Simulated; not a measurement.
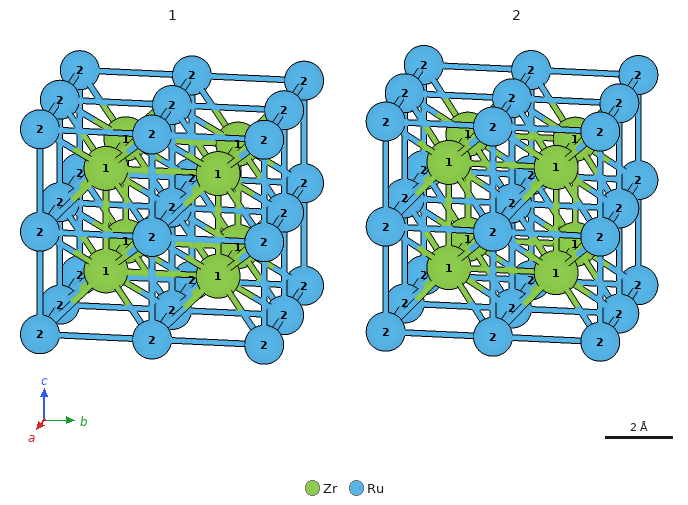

Two geometries of solid ZrRu (set up in Pm-3m): one is the relaxed structure, the other was perturbed away from it. A ball-and-stick model of the cell of the calculation, repeated 2 × 2 × 2 with one cell outlined, seen slightly off an axis.

These are results of an electronic-structure code, DFT PBE, scalar-relativistic, plane waves, PAW, not measurements. Settings: plane-wave cutoff 420 eV; k-point mesh 14 × 14 × 14; occupations gaussian; smearing width 0.1 eV; no spin polarisation.

Question: Which is the distorted one, and what does the distortion cost?

Answer: Structure 1 is the perturbed one. Biaxial strain in the a–b plane, +4.5 %, is applied. The c axis and the atoms are relaxed. The volume changes by +6.5 %, with a = b 3.270 → 3.417 Å (+4.5 %), c 3.270 → 3.189 Å (−2.5 %). No atom moves by more than 0.005 Å relative to the cell. Near-neighbour distances before and after: Zr–Zr 3.270 → 3.189 to 3.417 Å, Ru–Ru 3.270 → 3.189 to 3.417 Å, Ru–Zr 2.832 → 2.895 Å. The space group (tolerance 0.01 Å) goes from Pm-3m (No. 221) to P4/mmm (No. 123). It costs 77.2 meV per atom. The pressure goes from 0.0 to −9.8 GPa. The principal stresses (compression positive) are 0.0 GPa along c and −14.7 GPa across it.

Wall times with 2 atoms in the input, where recorded: PBE single point, 6.4 s; PBE cell relaxation, 51 s. They ran on one thread (processor not recorded). Launch command of the longer: `dft run input.yaml --threads 1 --pin off --max-ram 1331MiB --backend cpu --events-out ev --progress --plain --runs-dir out`. This isn't a like-for-like benchmark. The program was a development build.
